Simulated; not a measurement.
Take the following structure.

```xyz
30
Lattice="7.7221 0.0000 0.0000 0.0000 9.4633 0.0000 0.0000 0.0000 9.4633" Properties=species:S:1:pos:R:3 pbc="T T T"
Si    1.2506    0.0000    0.9855
Si    0.0000    0.0000    5.3642
Si    3.8610    0.0000    5.2346
Si    0.0000    0.0000    8.4846
Si    6.4715    0.0000    0.9855
Si    1.8922    0.0000    3.9856
Si    5.8298    0.0000    3.9856
Si    3.8610    1.3242    7.1796
Si    0.0000    1.7887    6.9402
Si    2.0606    6.5376    7.1448
Si    5.6615    6.5376    7.1448
Si    3.8610    8.1391    7.1796
Si    0.0000    7.6746    6.9402
Si    2.0606    2.9257    7.1448
Si    5.6615    2.9257    7.1448
Si    5.1116    4.7316    5.7172
Si    3.8610    4.7316    0.6325
Si    0.0000    4.7316    0.5030
Si    3.8610    4.7316    3.7530
Si    2.6105    4.7316    5.7172
Si    5.7532    4.7316    8.7172
Si    1.9688    4.7316    8.7172
Si    0.0000    6.0558    2.4480
Si    3.8610    6.5203    2.2086
Si    5.9216    1.8059    2.4132
Si    1.8004    1.8059    2.4132
Si    0.0000    3.4075    2.4480
Si    3.8610    2.9430    2.2086
Si    5.9216    7.6573    2.4132
Si    1.8004    7.6573    2.4132
```

Q: Describe what this structure looks like.

A: The element is silicon. Space group: Imm2 (No. 44). Lattice: body-centred orthorhombic. The cell holds 30 atoms. Coordination numbers (contacts within bonding distance): Si 3 to 4 (mean 3.9). The bonds build a three-dimensional framework.

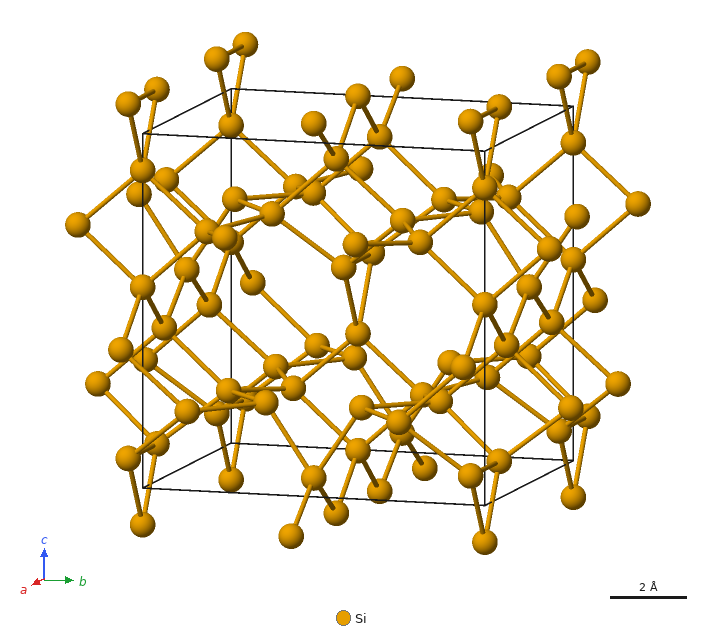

Structure drawing (ball-and-stick), viewed slightly off an axis. The frame is the conventional unit cell; atoms at its boundary are shown with their periodic copies. Periodic images bonded to atoms of the box are shown as well.

The cell started as a structure listed in the Materials Project. Later steps of the study changed the cell or its atoms. The atoms were relaxed in a fixed cell with the program, DFT PBE, scalar-relativistic, plane waves, PAW.

Timing: the PBE relaxation behind this (15 atoms in its input) took 62 s of wall time on 4 threads of AMD EPYC 7R43 (Zen 3), with a peak memory of 0.84 GiB. The command was `dft run input.yaml --threads 4 --pin off --max-ram 9216MiB --backend cpu --events-out ev --progress --plain --runs-dir out`. The host was shared, so the time is rough. The program was a development build.
